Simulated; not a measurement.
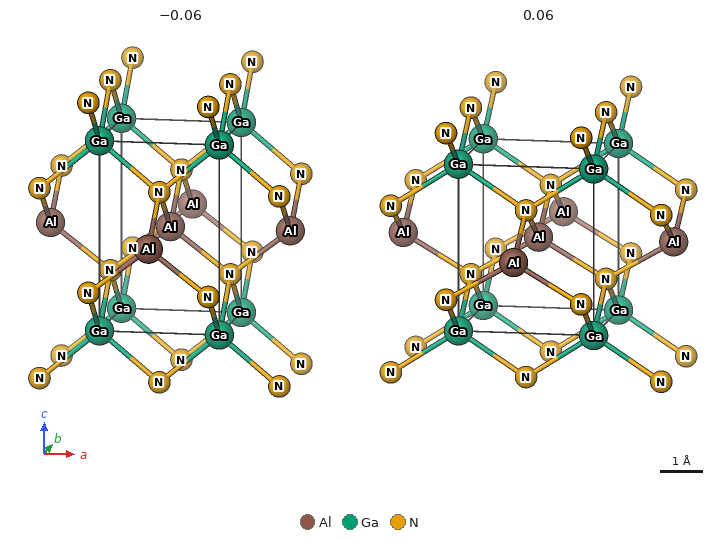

Crystalline AlGaN$_{2}$ (set up in P-4m2), under biaxial strain in the a–b plane (c and atoms relaxed), with energies (extrapolated to zero smearing) counted from the relaxed crystal, which is the row at zero. The picture shows the first and the last member. A ball-and-stick model of the cell of the calculation, seen slightly off an axis.

Computed with an electronic-structure code: DFT r2SCAN, scalar-relativistic, plane waves, PAW. Set-up: plane-wave cutoff 500 eV; k-point mesh 8 × 8 × 6; occupations gaussian; smearing width 0.02 eV; no spin polarisation; force threshold 0.008 eV/Å.

```
strain  energy (meV/atom)  a (Å)  c (Å)  band gap (eV)
 −0.06              82.22  2.950  4.681           3.48
 −0.04              34.65  3.013  4.600           3.54
 −0.02               8.21  3.076  4.514           3.46
   0.0               0.00  3.139  4.422           3.37
  0.02                  ?      ?      ?              ?
  0.04              28.09  3.264  4.218           3.09
  0.06              60.08  3.327  4.105           2.87
```

Q: One row is withheld. What does the calculation give there?

A: A parabola through three neighbouring rows (0.0, 0.04, 0.06) gives, with Lagrange weights, (0.3333)(0.00) + (1.0000)(28.09) + (−0.3333)(60.08) = 8.07 meV/atom. The calculation gives 7.40 meV/atom (a = 3.201 Å, c = 4.324 Å). The estimate is 0.67 meV/atom too high. For the gap a parabola through the rows 0.0, 0.04, 0.06 gives 3.26 eV, and the calculation 3.28 eV (semilocal gaps, lower than measured ones as a rule). From the first member to the last: Ga–N 1.911 → 1.984 Å, Al–N 1.855 → 1.927 Å.

The whole series:

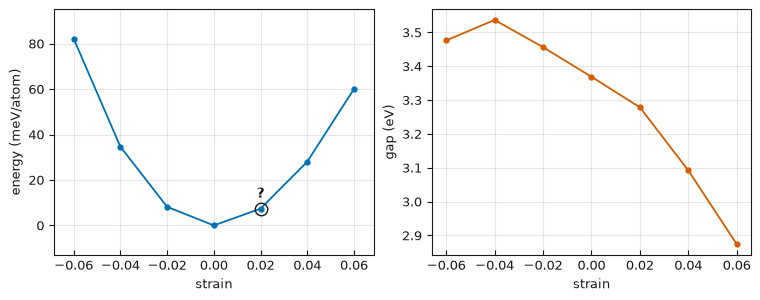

Whether another phase lies lower wasn't checked.

Wall-clock times with 4 atoms in the input, where recorded: r2SCAN single point, 9.5 s on one thread of Intel Xeon Platinum 8375C (Ice Lake); r2SCAN cell relaxation (6 runs), 77 s to 2 min each on one thread of Intel Xeon at 2.5 GHz (Skylake/Cascade Lake). Launch command: `dft run input.yaml --threads 1 --pin off --max-ram 2560MiB --backend cpu --events-out ev --progress --plain --runs-dir out`. This isn't a like-for-like benchmark. The hosts were shared with other jobs. The program was a development build.
